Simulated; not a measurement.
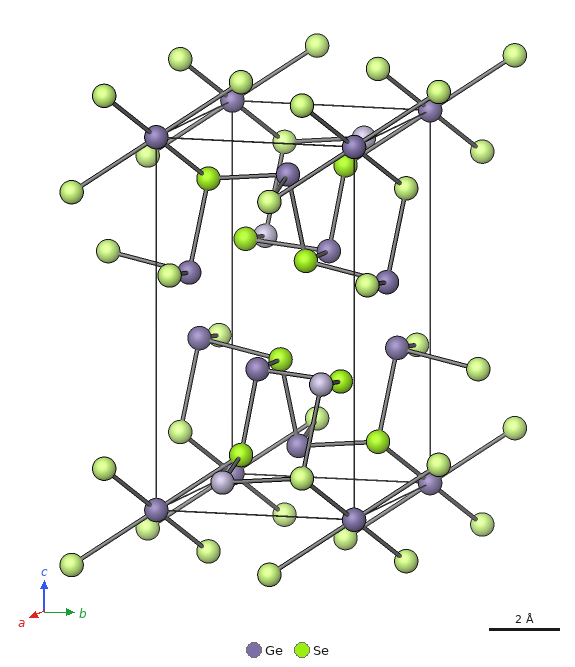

Ball-and-stick drawing of the structure, looking slightly off an axis. The conventional unit cell is drawn as a box. Neighbours across the faces are drawn wherever a bond reaches them, in fainter colours.

Lattice: a = 5.886 Å, b = 5.886 Å, c = 10.962 Å, α = 90.00°, β = 90.00°, γ = 97.61°.

The composition is Ge7Se8.

### Name the space group.

P-1 (No. 2).

### What coordination do the elements have?

Going by the bonds shown, the numbers of neighbours are Ge 3 to 4 (mean 3.1) and Se 2 to 3 (mean 2.8).

It derives from a structure as deposited in the Crystallography Open Database. Later steps of the study changed the cell or its atoms. A calculation with the program used it as input.

Cost: the PBE+D3(BJ) single point behind this (15 atoms in its input) took 8.3 s of wall time on 4 threads of AMD EPYC 9R45 (Zen 5). The host was shared, so the time is rough. The program was a development build.
